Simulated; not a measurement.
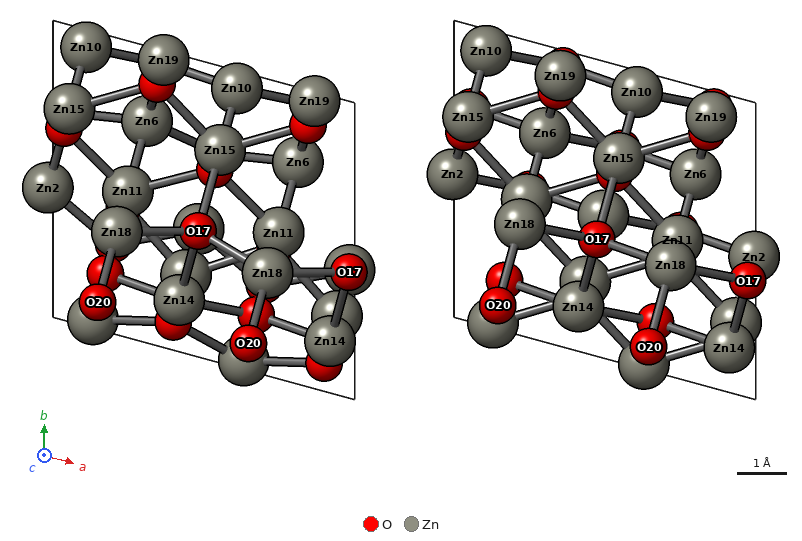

Two geometries of a slab of composition ZnO (cut from the P6_3mc phase), drawn at one scale. One is the start of a relaxation, the other its converged end. The picture is a ball-and-stick view of the 2 × 1 repeat of the cell, outlined in the plane, without the vacuum (origin shifted), seen along the c axis.

All numbers below come from an electronic-structure code, DFT PBEsol, scalar-relativistic, plane waves, PAW. Settings: plane-wave cutoff 420 eV; k-point mesh 9 × 5 × 1; occupations gaussian; smearing width 0.05 eV; no spin polarisation; dipole correction; atoms relaxed in a fixed cell; force threshold 0.02 eV/Å; at most 60 steps.

Question: Which geometry has the lower energy?

Answer: The left one is the relaxed one. Case: (1 0 1) slab, atoms relaxed. The slab is the (1 0 1) face of ZnO. An O atom moves most relative to the structure's centre: 1.23 Å at 71° to the normal (+c side). Largest moves by element: O 1.23 Å, Zn 0.38 Å. The lattice vectors keep their values. Among the contacts that change: O–Zn 3.238 → 1.936 Å, O–Zn 3.238 → 2.224 Å, O–Zn 1.976 → 2.458 Å, O–Zn 1.976 → 2.132 Å. New near contacts form: O–Zn (3.24 → 1.94 Å), O–Zn (3.24 → 2.22 Å). Bond angles that change, for instance: O–Zn–O 108.7° → 85.3°, O–Zn–O 108.7° → 91.1°, Zn–O–Zn 108.7° → 126.2°. The energy falls by 1.360 eV per cell of the calculation in 15 accepted moves (16 points after the start). Largest force component: 2.3 eV/Å at the start, 0.017 eV/Å at the end. The line search rejected the trial step at point 14 of the run, counted from 0.

The PBEsol relaxation behind this (20 atoms in its input) took 15 min (wall time) on 2 threads of AMD EPYC 9R45 (Zen 5), with a peak memory of 1.8 GiB. The command was `dft run input.yaml --threads 2 --pin off --max-ram 5120MiB --backend cpu --events-out ev --progress --plain --runs-dir out`. The host was shared with other jobs. The program was a development build.
